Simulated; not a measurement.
## Al₃Ru₂: an electron-density study

Space group I4/mmm; the calculation finds a residual pressure of about 4 GPa at this fixed cell. The cell comes from a database of computed structures, not from a measurement.

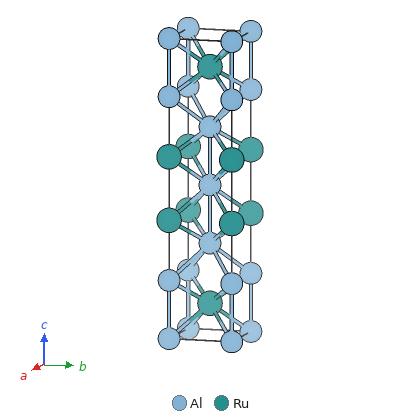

The conventional cell.

```cif
data_structure
_symmetry_space_group_name_H-M 'P 1'
_symmetry_Int_Tables_number 1
_cell_length_a 3.0778
_cell_length_b 3.0778
_cell_length_c 14.2862
_cell_angle_alpha 90.000
_cell_angle_beta 90.000
_cell_angle_gamma 90.000
_cell_volume 135.33
loop_
_atom_site_label
_atom_site_type_symbol
_atom_site_fract_x
_atom_site_fract_y
_atom_site_fract_z
_atom_site_occupancy
Al1 Al 0.00000 0.00000 0.00000 1
Al2 Al 0.50000 0.50000 0.50000 1
Al3 Al 0.50000 0.50000 0.30618 1
Al4 Al 0.00000 0.00000 0.80618 1
Al5 Al 0.00000 0.00000 0.19382 1
Al6 Al 0.50000 0.50000 0.69382 1
Ru1 Ru 0.50000 0.50000 0.10587 1
Ru2 Ru 0.00000 0.00000 0.60587 1
Ru3 Ru 0.00000 0.00000 0.39413 1
Ru4 Ru 0.50000 0.50000 0.89413 1
```

Method: DFT PBE, scalar-relativistic, plane waves, PAW.

Core electrons are frozen (PAW), so the maps are meaningful between the atoms, not at the nuclei.

Part 1: Bonding charge

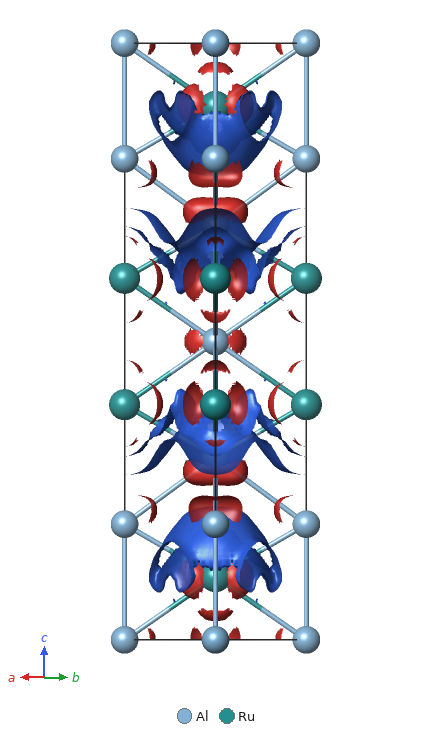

Bonding charge density, ρ(crystal) − Σ ρ(neutral atoms): blue surfaces at +0.04 and red ones at −0.04 e/Å³, in the conventional cell seen along [110] (the regions close to the nuclei are left out). Cores are masked to 0.8 Å (Al) and 0.9 Å (Ru).

Q: Describe the bonding charge.

A: Al–Ru (2.51 Å): Δρ is +0.06 e/Å³ at the midpoint.
- Al–Al (2.70 Å): Δρ is −0.009 e/Å³ at the midpoint.
- Ru–Ru (3.02 Å): Δρ is +0.03 e/Å³ at the midpoint.
- Over the whole cell, outside the masked cores, the largest gain, 0.07 e/Å³, lies 1.1 Å from a ruthenium nucleus and 1.4 Å from an aluminium one, and the largest loss lies at the edge of the masked core of Ru.
- The rearranged charge, half the integral of |Δρ|, is about 0.24 e an atom.
- Bader charges: Al +1.76 and Ru −2.64 e. Among metals such charges hang on how the charge between the atoms is shared out.

Part 2: Change of volume

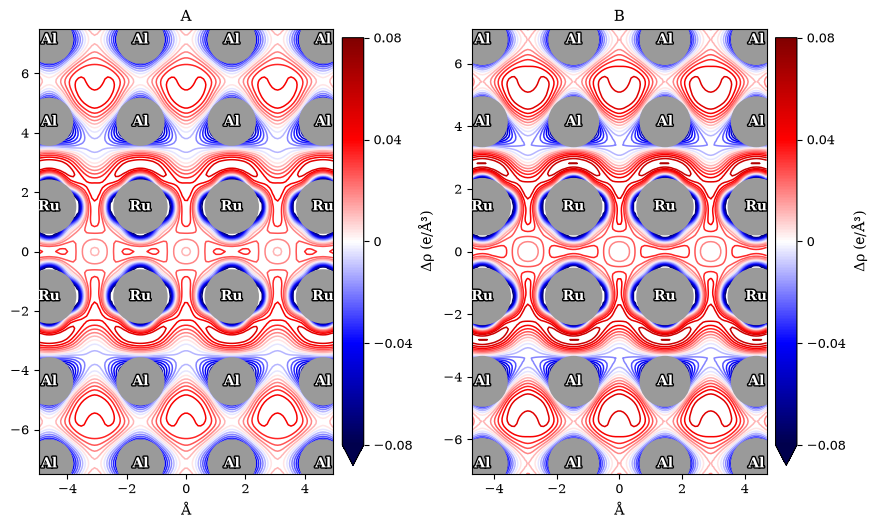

Al₃Ru₂: deformation density on the (010) plane of the conventional cell at two volumes, with the same fractional coordinates and one colour scale. Grey discs cover the cores.

Q: Which panel is the larger cell, by how much, and what changes?

A: A is the larger cell: B has 85 % of the volume of A.
- From A to B, Ru–Ru goes from 3.02 to 2.87 Å, and Δρ at its midpoint from +0.03 to +0.04 e/Å³.
- The pressure is 4 GPa in A and 50 GPa in B.
- The rearranged charge is 0.24 e an atom in A and 0.24 e in B.
- The scaled cell isn't relaxed: forces reach 1.0 eV/Å.

Part 3: Moving an atom

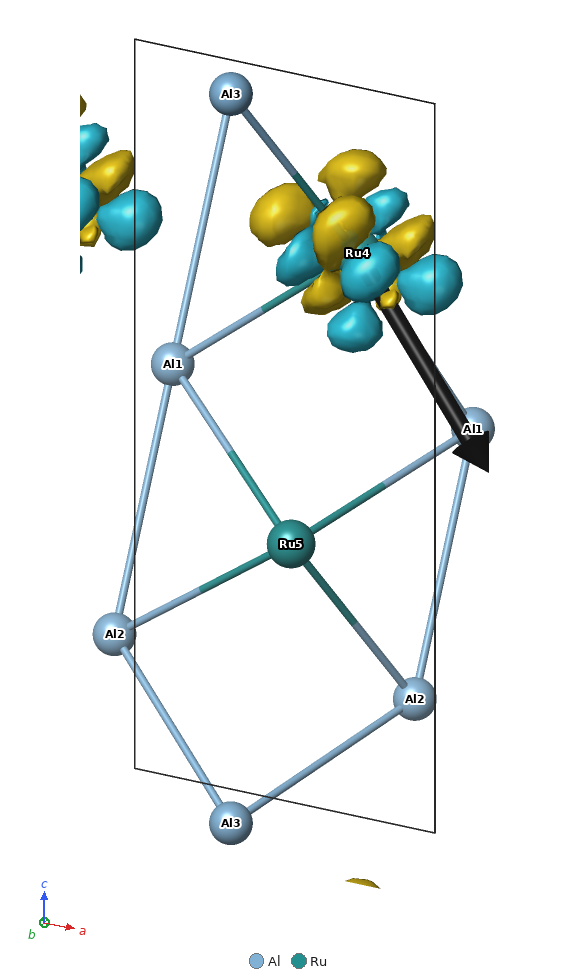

Ru4 was moved by 0.05 Å roughly along [1 −1 −1] in the axes of the cell drawn (arrow, not to scale). Change of the density less the rigid motion of the neutral atom's own density: yellow surfaces at +0.015 and cyan ones at −0.015 e/Å³, in the cell of the calculation (origin moved) seen along the b axis.

Q: How do the electrons respond beyond following the atom?

A: About 0.08 e is rearranged in the cell. Outside the cores the largest gain lies at the edge of the masked core of Ru, and the largest loss lies there too, on other sides.

Q: How much does the computed force on the atom change?

A: The force on it changes by 0.53 eV/Å along the move, against it: a stiffness of about 11 eV/Å² for this sublattice shift.

Part 4: Putting it together

The two pressures give a mean stiffness −ΔP/Δln V of about 283 GPa over this range, with the atoms held at their fractional positions.

Cost: 3 timed runs behind this (inputs of 5 atoms) needed 45 s to 2.8 min of wall time each, on 2 threads of Arm Neoverse N1. Launch command: `dft run input.yaml --threads 2 --pin off --max-ram 4096MiB --backend cpu --events-out ev --progress --plain --runs-dir out`. The hosts were shared, so the times are rough. The program was a development build.
